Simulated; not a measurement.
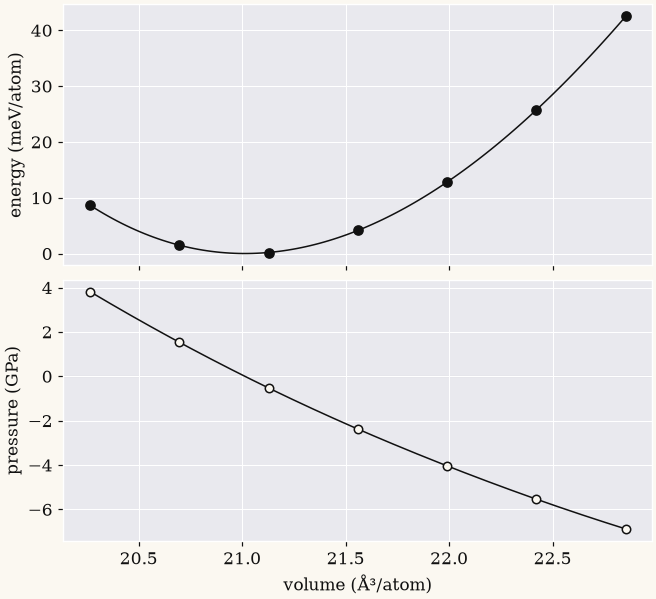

Plotted: energy and pressure against volume for ZrS₃, space group P2_1/m (No. 11).

Cell as given: a = 5.178 Å, b = 3.652 Å, c = 9.198 Å, α = 90.00°, β = 97.42°, γ = 90.00°; 8 atoms.

Computed with an electronic-structure code: plane-wave DFT, no spin polarisation; energies at scaled volumes of the given cell, shape and fractions fixed, counted from the fit's minimum, third-order Birch-Murnaghan fit. Level: PBEsol.

```tsv
setting	value
k mesh	5×7×3
occupations	Fermi–Dirac
smearing width	0.05 eV
potentials	built-in PAW
wave cutoff	420 eV
density cutoff	1680 eV
```

Give the fitted equation-of-state parameters.

A third-order Birch–Murnaghan fit gives V0 = 21.01 Å³/atom, B0 = 97.7 GPa and B′ = 4.2.

How does the pressure vary with volume?

It falls from 3.81 GPa at volume 20.27 Å³/atom to −6.88 GPa at 22.85 Å³/atom, and changes sign near 21.02 Å³/atom.

Limits of the calculation: the atomic fractions, and in a volume scan the shape, are frozen while scaling, which makes layered, chain and framework solids too stiff.

The computed values:

| volume (Å³/atom) | energy (meV/atom) | pressure (GPa) |
| --- | --- | --- |
| 20.27 | 8.62 | 3.81 |
| 20.70 | 1.49 | 1.53 |
| 21.13 | 0.19 | −0.53 |
| 21.56 | 4.15 | −2.38 |
| 21.99 | 12.82 | −4.04 |
| 22.42 | 25.75 | −5.54 |
| 22.85 | 42.49 | −6.88 |

Time and hardware: the PBEsol equation of state behind this (8 atoms in its input) took 29 s (wall time) on 4 threads of Arm Neoverse V1. The host was shared, so the time is rough. The program was a development build.
